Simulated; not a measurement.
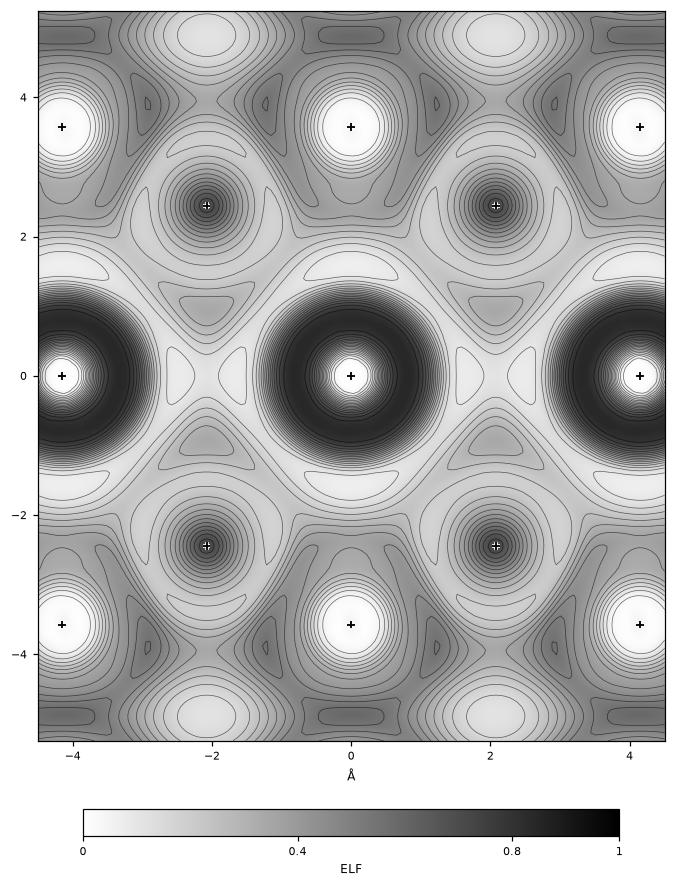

The electron localisation function on a plane through atoms (crosses mark nuclei in the plane).

These are results of Kohn-Sham DFT of a periodic cell, PBEsol, built-in PAW, not measurements.

Candidates:
A. NbB2, a = 3.13 Å, b = 3.13 Å, c = 3.35 Å, α = 90.00°, β = 90.00°, γ = 120.00°. Space group P6/mmm; computed pressure about −11 GPa in this cell.
B. LaNi2Ge2, a = 4.15 Å, b = 4.15 Å, c = 9.79 Å, α = 90.00°, β = 90.00°, γ = 90.00°. Space group I4/mmm; a structure from a database of computed crystals, not necessarily the ambient phase; the program warned that a starting moment wasn't kept; spin-polarised, but the moments vanished.
C. ZrSeS, a = 3.72 Å, b = 3.72 Å, c = 6.19 Å, α = 90.00°, β = 90.00°, γ = 120.00°. Space group P3m1; a structure from a database of computed crystals, not necessarily the ambient phase.

Which system is this?

Candidate B: LaNi2Ge2 on the (100) plane of the conventional cell, which holds La, Ge and Ni. Ni–Ge (2.36 Å): the ELF is about 0.40 at the midpoint. La–Ni (3.21 Å): the ELF is about 0.15 at the midpoint (no shared electron pair shows on this line).

Wall-clock times: PBEsol single point (2 runs, 3 atoms), 4.3 to 5.1 s each on one thread of Intel Xeon at 2.3 GHz; PBEsol cell relaxation (5 atoms), 2.2 min on 2 threads of Arm Neoverse V2. The times give a sense of scale, and aren't a controlled comparison. The hosts were shared, and the program was a development build.
